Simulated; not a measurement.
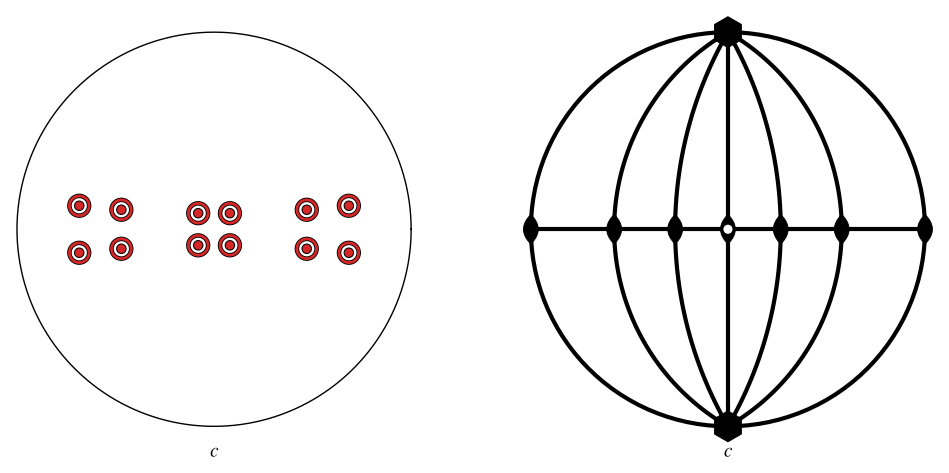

Stereographic projection: filled dots lie in the upper hemisphere, open rings in the lower; heavy lines are mirror planes (a heavy rim: a mirror in the plane of the page); lens, triangle, square and hexagon are 2-, 3-, 4- and 6-fold axes, a lens in an open square is −4, a triangle in an open hexagon −6; thin dashed diameters join the ends of axes that lie in the page; a small open circle marks inversion. The b axis points at the viewer. Left: one general form; right: the symmetry elements. Computed from the symmetry operations of a computed or model structure of composition Mo.

**Name the crystal class.**

6/mmm (D6h), order 24, hexagonal system: one sixfold axis, six twofold axes, seven mirror planes, an inversion centre.

**Can such a crystal be piezoelectric, pyroelectric or chiral?**

It is centrosymmetric, so neither piezoelectric nor pyroelectric; it is not chiral.

Run time: the PBE cell relaxation behind this (8 atoms in its input) took 66 s on one thread of Intel Xeon Platinum 8488C (Sapphire Rapids), with a peak memory of 0.55 GiB. The host was shared, so the time is rough. The program was a development build.
